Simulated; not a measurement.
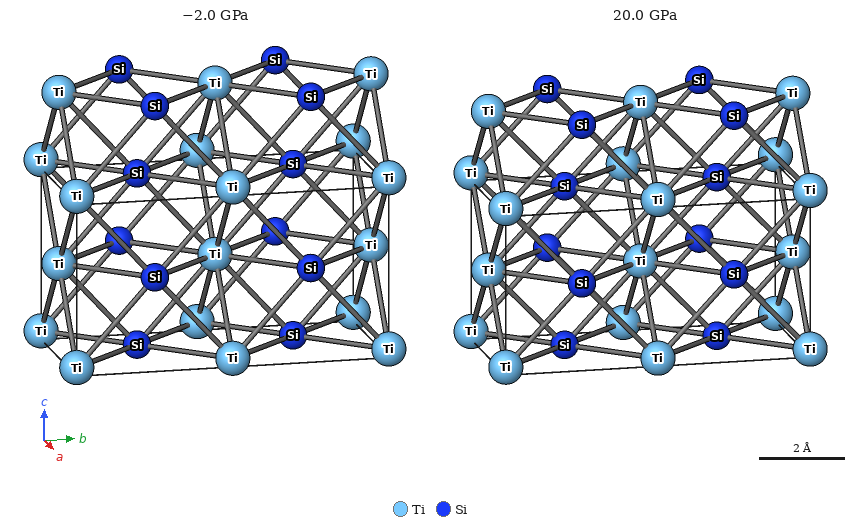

Crystalline TiSi (set up in Cmmm), relaxed (cell and atoms) at several target pressures. The picture shows the first and the last member. Style: ball-and-stick. Shown: the cell of the calculation, repeated 1 × 1 × 2 with one cell outlined, slightly off an axis.

Computed with an electronic-structure code: DFT PBEsol, scalar-relativistic, plane waves, PAW. Set-up: plane-wave cutoff 420 eV; k-point mesh 10 × 6 × 10; occupations gaussian; smearing width 0.1 eV; no spin polarisation; cell and atoms relaxed; force threshold 0.008 eV/Å.

```tsv
pressure (GPa)	volume (Å³/atom)	a (Å)	b (Å)	c (Å)
−2.0	14.349	3.610	7.599	4.184
0.0	14.132	3.601	7.579	4.143
2.0	?	?	?	?
5.0	13.665	3.579	7.531	4.056
10.0	13.273	3.554	7.488	3.989
20.0	12.618	3.514	7.410	3.876
```

### Fill in the missing row.

Murnaghan's form V = V₀(1 + B′P/B₀)^(−1/B′), with V₀ = 14.132 Å³ from the row at zero pressure, fits the other rows with B₀ = 139 GPa and B′ = 4.08 (largest miss 0.006 Å³). At 2.0 GPa it gives 14.132 × (1 + 4.08 × 2.0/139)^(−1/4.08) = 13.936 Å³ per atom. The calculation gives 13.931 Å³/atom (a = 3.591 Å, b = 7.558 Å, c = 4.106 Å). The estimate is 0.005 Å³/atom too high. From the first member to the last: Ti–Ti 2.763 → 2.616 Å, Si–Ti 2.826 → 2.681 Å, Si–Ti 2.621 → 2.553 Å.

The whole series:

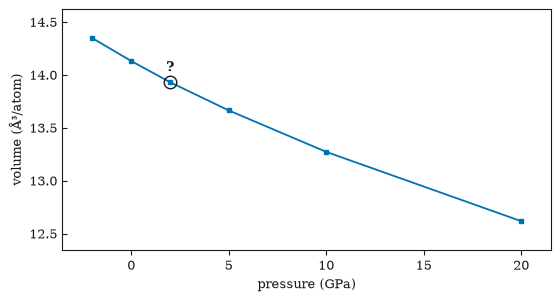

Run times: 5 of the runs behind this (inputs of 8 atoms) took 60 s to 1.9 min of wall time each (median 68 s), on 2 threads of Intel Xeon Platinum 8488C (Sapphire Rapids). Launch command: `dft run input.yaml --threads 2 --pin off --max-ram 5120MiB --backend cpu --events-out ev --progress --plain --runs-dir out`. The hosts were shared, and the program was a development build.
